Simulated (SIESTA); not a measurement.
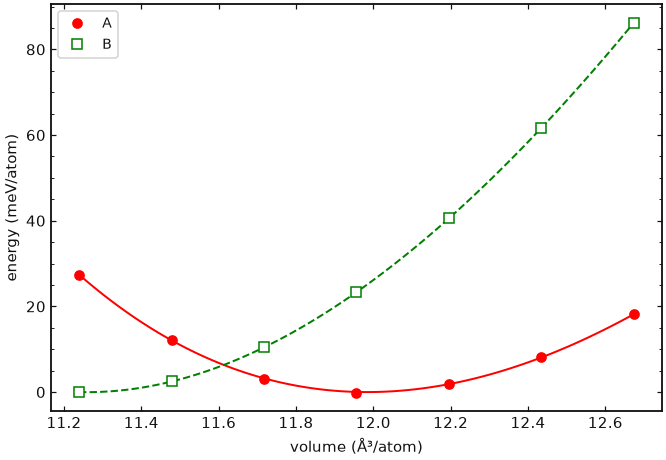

The figure compares two calculations of the energy against volume, each curve from its own zero. The first is for AlNi, space group Pm-3m (No. 221).

The cell holds 2 atoms.

Computed with SIESTA 5.4.2: DFT in numerical atomic orbitals with pseudopotentials, collinear spins; energies at scaled volumes of the given cell, shape and fractions fixed, counted from the fit's minimum, third-order Birch-Murnaghan fit. Level: PBE, collinear spin.

| setting | value |
| --- | --- |
| k mesh | 9×9×9 |
| occupations | Fermi–Dirac |
| smearing width | 0.05 eV |
| potentials | PseudoDojo 0.4 standard, converted to PSML, two zetas on semicore shells |
| program settings | basis DZP, mesh cutoff 800 Ry |

In the second, the level changes from PBE to LDA. The second calculation uses k mesh 7×7×7.

Question: Which of A and B is the second calculation, and what did the change do?

Answer: B. The equilibrium volume falls from 11.98 to 11.26 Å³/atom (−6.0 %) and the bulk modulus rises from 165 to 193 GPa (+17 %). As usual, the local density approximation binds more tightly than this gradient-corrected functional.

For PBE, limits of the calculation: mulliken charges of long orbitals; short basis over semicore shells.

For LDA, limits of the calculation: the fit and the printed pressures may not fully agree, or the minimum may lie near the end of the range; mulliken charges of long orbitals; short basis over semicore shells.

V0 and the bulk modulus come from third-order Birch–Murnaghan fits.

Wall-clock times with 2 atoms in the input: LDA single point (7 runs), 1.7 to 2 min each; PBE single point (7 runs), 4 to 5 min each; LDA equation of state, 13 min; PBE equation of state, 32 min. They ran on one thread of AMD EPYC 9R45 (Zen 5) or Arm Neoverse V1. The times give a sense of scale, and aren't a controlled comparison. The hosts were shared with other jobs, which can slow a run.
